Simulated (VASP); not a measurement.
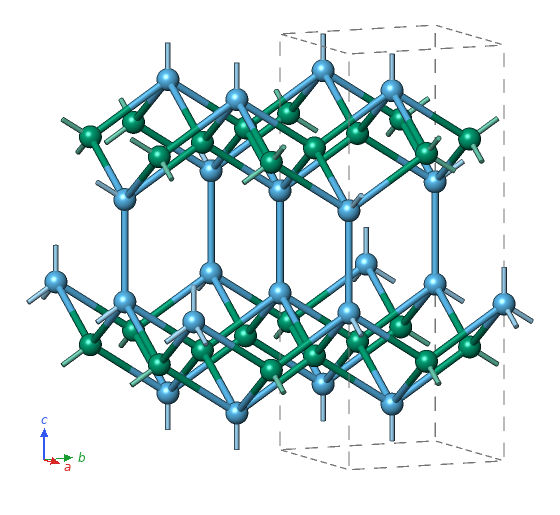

The picture shows a finite piece of the underlying net of a crystal structure, nodes on the atoms' positions. Nodes are coloured by topological kind. Edges to nodes outside the piece are drawn as stubs.

What net is this?

A binodal (4,5)-connected, three-periodic net. It is the tcs net, known from the Cr-Si framework of the ThCr2Si2 type with its Si-Si bonds.

Give point symbol and coordination sequence of each kind of node.

4-connected node: 4^4.6^2, sequence 4, 12, 26, 40; 5-connected node: 4^4.6^6, sequence 5, 12, 24, 44.

Origin of the net. System CeCo2Si2 (space group I4/mmm, No. 139); source of the atomic positions: an entry of the Crystallography Open Database, as set up for an electronic-structure calculation. Bonds are taken as Co–Si below 2.6 Å and Si–Si below 2.7 Å; Ce is left out of the net, as the electropositive filling of the structure; no other contact counts. Atoms with one bond or none are removed and atoms with two bonds are replaced by edges, until no such atom is left. Co is a 4-connected node; Si is a 5-connected node, in the ratio 1:1.

The PBE single point behind this (5 atoms in its input) needed 23 min (wall time) on one MPI rank of Intel Xeon Platinum 8375C (Ice Lake). Launch command: `mpirun -np 1 vasp_std > vasp.out`. The host was shared, so the time is rough.
